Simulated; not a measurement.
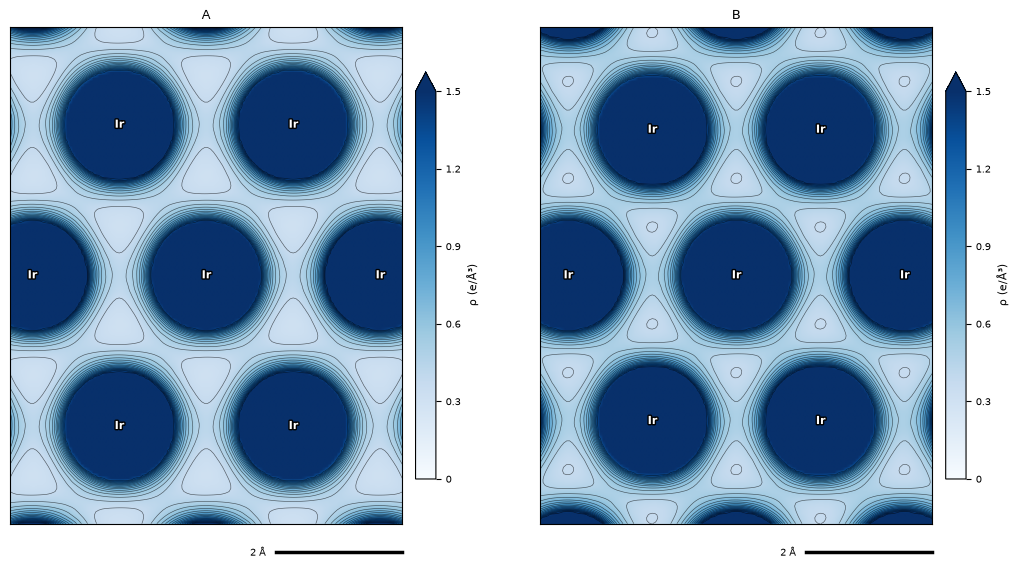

Ir. The valence charge density (pseudo) of two cells that differ in size, on the (001) plane of each (indices in the axes of the calculation cell), at one length scale and on one colour scale: A has 14.6 Å³ an atom and B 13.2.

Computed with Kohn-Sham DFT of a periodic cell, r2SCAN, built-in PAW.

Core electrons are frozen (PAW), and the valence fields are smoothed inside the atomic spheres.

### What changes from the larger cell to the smaller?

From the larger cell to the smaller, Ir–Ir goes from 2.74 to 2.65 Å, and the density at its midpoint from 0.42 to 0.49 e/Å³; the pressure goes from −11 to 32 GPa.

Of two timed runs behind this (r2SCAN single point), the shorter needed 1.6 s of wall time and the longer 1.9 s, on one thread of Intel Xeon at 2.3 GHz. The hosts were shared, so the times are rough. The program was a development build.
